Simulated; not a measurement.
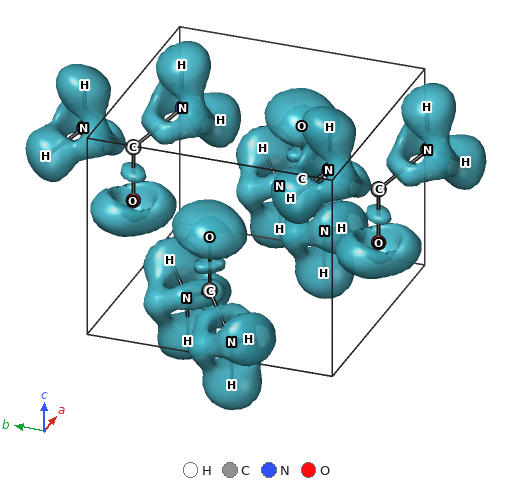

The picture shows: H4CN2O. Isosurface of the electron localisation function at 0.8 (cyan), seen at an oblique angle. Only the valence region is drawn (cores and ρ < 0.01 e/Å³ removed). Sticks mark near contacts.

Space group P-42₁m.

Theory: DFT, PBE, plane-wave PAW, default files, scalar-relativistic.

**Where are the electrons localised?**

The surface consists of two regions between bonded C–O atoms (shared pairs), two rings or bowls of non-bonding electrons around O and four joined regions spread over several atoms (H, N), in which their bonds and any lone pairs are merged, counted in one cell of 16 atoms. Regions shared between cells count once. Along the contacts the grid gives the following. N–H (1.02 Å): the ELF climbs to about 1 towards the hydrogen, as it does in any bond to H: a covalent bond by its length. C–O (1.27 Å): the ELF peaks at about 0.85 between the atoms (inside overlapping PAW spheres, so only a guide); a polar covalent bond.

**Metal or insulator at this level of theory?**

It is gapped, with a Kohn–Sham gap of 5.1 eV on the k-point mesh (the band edges may lie off the mesh, which would make the gap smaller).

Timing: the run behind this (16 atoms in its input) took 23 s of wall time on one thread (processor not recorded). Command: `dft run input.yaml --threads 1 --pin off --max-ram 2560MiB --backend cpu --events-out ev --progress --plain --runs-dir out`. The program was a development build.
